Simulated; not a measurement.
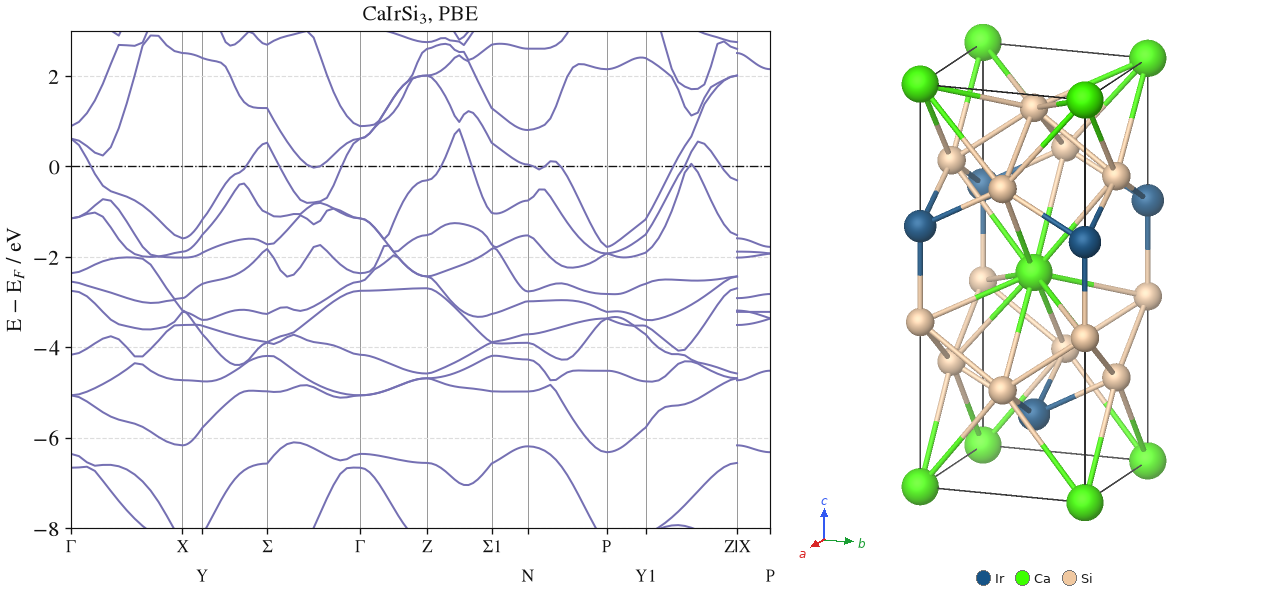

Band structure, beside the structure. Energies are counted from the Fermi level.

Structure: CaIrSi$_{3}$, space group I4mm (No. 107), 5 atoms in the primitive cell; a = 4.189 Å, c = 9.887 Å (tetragonal axes).

Level of theory: PBE, built-in PAW, no spin polarisation, no spin-orbit coupling, 7×7×7 k mesh, 420 eV cutoff, Fermi-Dirac smearing of 0.05 eV.

> Is there a gap at the Fermi level?

A metal: bands cross the Fermi level along this path.

> Which levels at Y lie nearest to the Fermi level?

At Y the nearest levels lie 1.18 eV below and 2.39 eV above the Fermi level.

Spin-orbit coupling is left out, which matters for Ir. The k mesh is thin for a metal, so its Fermi level is uncertain. The cell is a database's computed one. Bands are joined in order of energy, so crossings between the computed points show as kinks or gaps. In reduced coordinates of the cell that was run, X is (0, 0, 0.5), Y is (−0.09, 0.09, 0.5), Σ is (−0.295, 0.295, 0.295), Z is (0.5, 0.5, −0.5), Σ1 is (0.295, 0.705, −0.295), N is (0, 0.5, 0), P is (0.25, 0.25, 0.25) and Y1 is (0.5, 0.5, −0.09).

The PBE band structure behind this (5 atoms in its input) needed 23 s of wall time on 2 threads of Arm Neoverse V1, with a peak memory of 0.52 GiB. The command was `dft run input.yaml --threads 2 --pin off --max-ram 5632MiB --backend cpu --events-out ev --progress --plain --runs-dir out`. The host was shared with other jobs. The program was a development build.
